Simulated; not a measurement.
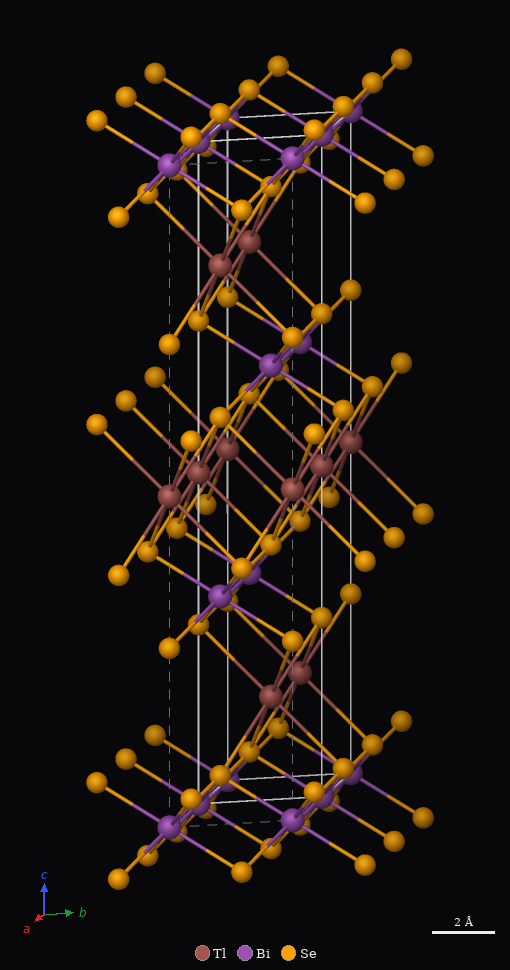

Ball-and-stick drawing of the structure, looking slightly off an axis. The solid frame is a single conventional unit cell within a 2×1×1 block. Some atoms of the next cells are drawn as well.

State composition, symmetry and coordination.

- The solid is TlBiSe₂.
- The lattice is rhombohedral (trigonal R) and the space group R-3m (No. 166).
- Among the common structure types it is α-NaFeO₂ type.
- One cell contains 3 Tl, 3 Bi, 6 Se, 12 atoms in all.
- The Tl atoms are each bonded to six Se in a distorted octahedral arrangement at about 3.3 Å. Each Bi is bonded to six Se in a distorted octahedral arrangement at about 2.8 Å. The coordination shell of Se holds three Tl and three Bi in a distorted octahedral arrangement (about 3.3 Å to Tl, 2.8 Å to Bi).
- The bonds build a three-dimensional framework.

Starting structure: a structure listed in the Materials Project. The cell was then strained or its atoms displaced on purpose. The program was used for an electronic-structure calculation on it.

At this level of theory the cell isn't at rest (compressed, at 8 GPa and force components up to 1.9 eV/Å), so its distances can differ from those at equilibrium, the more so the softer the solid.

Time and hardware: the PBE single point behind this (4 atoms in its input) needed 28 s on one thread (processor not recorded). Launch command: `dft run input.yaml --threads 1 --pin off --max-ram 1331MiB --backend cpu --events-out ev --progress --plain --runs-dir out`. The program was a development build.
